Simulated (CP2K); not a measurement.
# LaBiS2O (P4/nmm) in CP2K: further runs, part 2 of 2

CP2K 2026.2. The steps go on from the part before.

**3. Relaxation of cell and atoms, PBEsol**

Contents of labis2o_vcrelax.inp:

```
&GLOBAL
  PROJECT labis2o_vcrelax
  RUN_TYPE CELL_OPT
  PRINT_LEVEL LOW
&END GLOBAL
&FORCE_EVAL
  METHOD QS
  STRESS_TENSOR ANALYTICAL
  &DFT
    BASIS_SET_FILE_NAME BASIS_MOLOPT_UZH
    BASIS_SET_FILE_NAME BASIS_MOLOPT_UCL
    POTENTIAL_FILE_NAME POTENTIAL_UZH
    &MGRID
      CUTOFF 600
      REL_CUTOFF 60
      NGRIDS 4
    &END MGRID
    &QS
      METHOD GPW
      EPS_DEFAULT 1.0E-10
      EXTRAPOLATION USE_PREV_P
    &END QS
    &KPOINTS
      SCHEME MONKHORST-PACK 5 5 2
      GAMMA_CENTERED T
    &END KPOINTS
    &SCF
      SCF_GUESS ATOMIC
      EPS_SCF 1.0E-6
      MAX_SCF 100
      ADDED_MOS 36
      CHOLESKY OFF
      EPS_EIGVAL 1.0E-7
      &DIAGONALIZATION ON
        ALGORITHM STANDARD
      &END DIAGONALIZATION
      &MIXING ON
        METHOD BROYDEN_MIXING
        ALPHA 0.4
        BETA 1.5
        NBUFFER 8
      &END MIXING
      &SMEAR ON
        METHOD FERMI_DIRAC
        ELECTRONIC_TEMPERATURE [K] 580.226
      &END SMEAR
    &END SCF
    &XC
      &XC_FUNCTIONAL
        &GGA_X_PBE_SOL
        &END GGA_X_PBE_SOL
        &GGA_C_PBE_SOL
        &END GGA_C_PBE_SOL
      &END XC_FUNCTIONAL
    &END XC
    &PRINT
      &KPOINTS ON
      &END KPOINTS
      &MULLIKEN ON
        &EACH
          CELL_OPT 0
        &END EACH
        ADD_LAST NUMERIC
      &END MULLIKEN
      &MO ON
        ENERGIES T
        OCCUPATION_NUMBERS T
        &EACH
          QS_SCF 0
          CELL_OPT 0
        &END EACH
        ADD_LAST NUMERIC
      &END MO
      &LOWDIN ON
        &EACH
          CELL_OPT 0
        &END EACH
        ADD_LAST NUMERIC
      &END LOWDIN
      &HIRSHFELD ON
        SHAPE_FUNCTION DENSITY
        &EACH
          CELL_OPT 0
        &END EACH
        ADD_LAST NUMERIC
      &END HIRSHFELD
    &END PRINT
  &END DFT
  &SUBSYS
    &CELL
      A 4.0554970000 0.0000000000 0.0000000000
      B 0.0000000000 4.0554970000 0.0000000000
      C 0.0000000000 0.0000000000 14.1732650000
      PERIODIC XYZ
    &END CELL
    &COORD
      SCALED
      Bi  0.5000000000 0.0000000000 0.1322250000
      Bi  0.0000000000 0.5000000000 0.8677750000
      La  0.0000000000 0.5000000000 0.4122580000
      La  0.5000000000 0.0000000000 0.5877420000
      S   0.5000000000 0.0000000000 0.3097990000
      S   0.0000000000 0.5000000000 0.6902010000
      S   0.0000000000 0.5000000000 0.1099800000
      S   0.5000000000 0.0000000000 0.8900200000
      O   0.5000000000 0.5000000000 0.5000000000
      O   0.0000000000 0.0000000000 0.5000000000
    &END COORD
    &KIND Bi
      BASIS_SET TZVP-MOLOPT-PBE-GTH-q5
      POTENTIAL GTH-PBE-q5
    &END KIND
    &KIND La
      BASIS_SET TZVP-MOLOPT-SR-GTH-q11
      POTENTIAL GTH-PBE-q11
      POTENTIAL_FILE_NAME GTH_POTENTIALS
    &END KIND
    &KIND S
      BASIS_SET TZVP-MOLOPT-PBE-GTH-q6
      POTENTIAL GTH-PBE-q6
    &END KIND
    &KIND O
      BASIS_SET TZVP-MOLOPT-PBE-GTH-q6
      POTENTIAL GTH-PBE-q6
    &END KIND
    &PRINT
      &ATOMIC_COORDINATES ON
      &END ATOMIC_COORDINATES
      &CELL ON
      &END CELL
      &SYMMETRY ON
      &END SYMMETRY
    &END PRINT
  &END SUBSYS
  &PRINT
    &FORCES ON
    &END FORCES
    &STRESS_TENSOR ON
    &END STRESS_TENSOR
  &END PRINT
&END FORCE_EVAL
&MOTION
  &CELL_OPT
    OPTIMIZER BFGS
    MAX_ITER 40
    MAX_FORCE [eV*angstrom^-1] 0.03
    RMS_FORCE [eV*angstrom^-1] 0.03
    MAX_DR 1.0E-2
    RMS_DR 1.0E-2
    EXTERNAL_PRESSURE [bar] 0.0
    PRESSURE_TOLERANCE [bar] 200
    KEEP_SPACE_GROUP T
  &END CELL_OPT
  &PRINT
    &TRAJECTORY ON
    &END TRAJECTORY
    &CELL ON
    &END CELL
    &FORCES ON
    &END FORCES
    &STRESS ON
    &END STRESS
    &RESTART OFF
    &END RESTART
    &RESTART_HISTORY OFF
    &END RESTART_HISTORY
  &END PRINT
&END MOTION
```

Potentials or basis: POTENTIAL_UZH Bi GTH-PBE-q5, S GTH-PBE-q6, O GTH-PBE-q6; GTH_POTENTIALS La GTH-PBE-q11; TZVP-MOLOPT-PBE-GTH, TZVP-MOLOPT-SR-GTH basis.

On the command line:

```console
$ OMP_NUM_THREADS=1 cp2k.psmp -i labis2o_vcrelax.inp -o labis2o_vcrelax.out
```

labis2o_vcrelax.out:

```text

 CP2K| version string:                                       CP2K version 2026.2
 CP2K| Input file name                                       labis2o_vcrelax.inp

 GLOBAL| Force Environment number                                              1
 GLOBAL| Basis set file name                                    BASIS_MOLOPT_UZH
 GLOBAL| Potential file name                                       POTENTIAL_UZH
 GLOBAL| MM Potential file name                                     MM_POTENTIAL
 GLOBAL| Coordinate file name                                      __STD_INPUT__
 GLOBAL| Method name                                                        CP2K
 GLOBAL| Project name                                            labis2o_vcrelax
 GLOBAL| Run type                                                       CELL_OPT
 GLOBAL| FFT library                                                       FFTW3
 GLOBAL| Diagonalization library                                       ScaLAPACK
 GLOBAL| Cholesky decomposition library                                ScaLAPACK
 GLOBAL| DGEMM library                                                      BLAS
 GLOBAL| Direct generalized diagonalization requested                          F
 GLOBAL| Matrix multiplication library                                 ScaLAPACK
 GLOBAL| Global print level                                                  LOW
 GLOBAL| Total number of message passing processes                             1
 GLOBAL| Number of threads for this process                                    1
 GLOBAL| CPU model name                                                  UNKNOWN

 CELL| Volume [angstrom^3]:                                           233.108482
[... 2718 lines left out ...]
      10     O        4          7.060596                             -1.060596
 # Total charge                             68.000000                  0.000000

 !-----------------------------------------------------------------------------!

 !-----------------------------------------------------------------------------!
                           Hirshfeld Charges

  #Atom  Element  Kind  Ref Charge     Population                    Net charge
      1       Bi     1       5.000          4.633                         0.367
      2       Bi     1       5.000          4.633                         0.367
      3       La     2      11.000         10.632                         0.368
      4       La     2      11.000         10.632                         0.368
      5       S      3       6.000          6.142                        -0.142
      6       S      3       6.000          6.142                        -0.142
      7       S      3       6.000          6.232                        -0.232
      8       S      3       6.000          6.232                        -0.232
      9       O      4       6.000          6.361                        -0.361
     10       O      4       6.000          6.361                        -0.361

  Total Charge                                                            0.000
 !-----------------------------------------------------------------------------!

 LOWDIN POPULATION ANALYSIS

 #  Atom  Element  Kind  Atomic population                           Net charge
       1     Bi       1          4.445698                              0.554302
       2     Bi       1          4.445698                              0.554302
       3     La       2         11.594159                             -0.594159
       4     La       2         11.594159                             -0.594159
       5     S        3          5.764714                              0.235286
       6     S        3          5.764714                              0.235286
       7     S        3          6.200248                             -0.200248
       8     S        3          6.200248                             -0.200248
       9     O        4          5.995182                              0.004818
      10     O        4          5.995182                              0.004818
 # Total charge                             68.000000                  0.000000

 ENERGY| Total FORCE_EVAL ( QS ) energy [hartree]           -147.409191825799553
```

Wall time 52 min (1 thread of Arm Neoverse V2, shared host); peak memory 1.2 GiB.

What came out:

```
Free energy                            : -4011.2081 eV
Relaxed volume                         : 22.78 Å³/atom
Relaxed cell                           : a = 4.043 Å, b = 4.043 Å, c = 13.933 Å, α = 90.00°, β = 90.00°, γ = 90.00°
Space group after relaxing (to 0.05 Å) : P4/nmm (No. 129)
Energy gained by relaxing              : 4.6 meV/atom
Ionic steps                            : 27
Pressure after relaxing                : 0.0 GPa
Largest force after relaxing           : 0.005 eV/Å
Band gap on the k mesh                 : 0.99 eV, indirect (least direct gap 1.22 eV)
Mulliken charges                       : Bi +0.83; La +1.69; S -0.71, -0.75; O -1.06 e
Hirshfeld charges                      : Bi +0.37; La +0.37; S -0.14, -0.23; O -0.36 e
```

Forces on the atoms (eV/Å):
```
Bi   0.000  0.000  0.005
Bi   0.000  0.000 -0.005
La   0.000  0.000  0.001
La   0.000  0.000 -0.001
S    0.000  0.000 -0.005
S    0.000  0.000  0.005
S    0.000  0.000 -0.002
S    0.000  0.000  0.002
O    0.002  0.002  0.000
O   -0.002 -0.002  0.000
```

Step by step:
```
step  energy change (eV)  largest force (eV/Å)  volume (Å³)
   1              0.0000                0.2648       233.11
   2             -0.0049                0.2058       232.72
   3             -0.0172                0.1598       230.72
   4             -0.0183                0.1560       230.53
   5             -0.0260                0.1388       229.20
   6             -0.0282                0.1629       229.06
   7             -0.0310                0.1830       229.12
   8             -0.0342                0.2169       229.23
   9             -0.0379                0.1795       229.35
  10             -0.0395                0.0978       229.35
  11             -0.0400                0.0468       229.30
  12             -0.0403                0.0682       229.24
  13             -0.0409                0.0919       229.15
  14             -0.0418                0.0991       229.04
  15             -0.0429                0.0714       228.92
  16             -0.0436                0.0584       228.84
  17             -0.0439                0.0370       228.77
  18             -0.0441                0.0342       228.66
  19             -0.0442                0.0388       228.52
  20             -0.0443                0.0342       228.37
  21             -0.0445                0.0350       228.21
  22             -0.0448                0.0390       228.01
  23             -0.0453                0.0462       227.77
  24             -0.0460                0.0457       227.61
  25             -0.0464                0.0242       227.65
  26             -0.0465                0.0055       227.77
  27             -0.0465                0.0055       227.77
```

Final structure:
```
Bi La S O
1.0
     4.04320    0.00000    0.00000
     0.00000    4.04320    0.00000
     0.00000    0.00000   13.93280
Bi La S O
2 2 4 2
Direct
  0.50000 0.00000 0.12884
  0.00000 0.50000 0.87116
  0.00000 0.50000 0.41025
  0.50000 0.00000 0.58975
  0.50000 0.00000 0.31053
  0.00000 0.50000 0.68947
  0.00000 0.50000 0.10451
  0.50000 0.00000 0.89549
  0.50000 0.50000 0.50000
  0.00000 0.00000 0.50000
```

Levels at points of the mesh, in eV from the valence-band top:
| k point | band 30 | band 31 | band 32 | band 33 | band 34 | band 35 | band 36 | band 37 | band 38 | band 39 |
| --- | --- | --- | --- | --- | --- | --- | --- | --- | --- | --- |
| (0.00, 0.00, 0.00) | -0.82 | -0.47 | -0.47 | 0.00 | 0.00 | 3.67 | 3.67 | 3.91 | 4.60 | 4.60 |
| (0.00, 0.00, 0.50) | -0.45 | -0.45 | -0.37 | -0.02 | -0.02 | 3.45 | 3.67 | 3.71 | 4.53 | 4.57 |

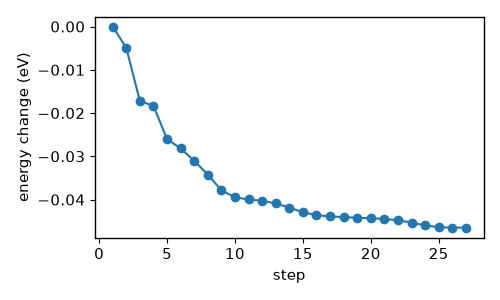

Energy along the run.

Caveat: Mulliken charges move with the basis; the potentials were made for another functional, which shifts forces and pressure; spin-orbit coupling is left out, which as a rule narrows the gap of such compounds by several tenths of an eV; an odd mesh through Γ misses points on the zone boundary, where band edges often lie; the basis of atomic orbitals isn't converged, which shifts pressures, moduli and gaps.
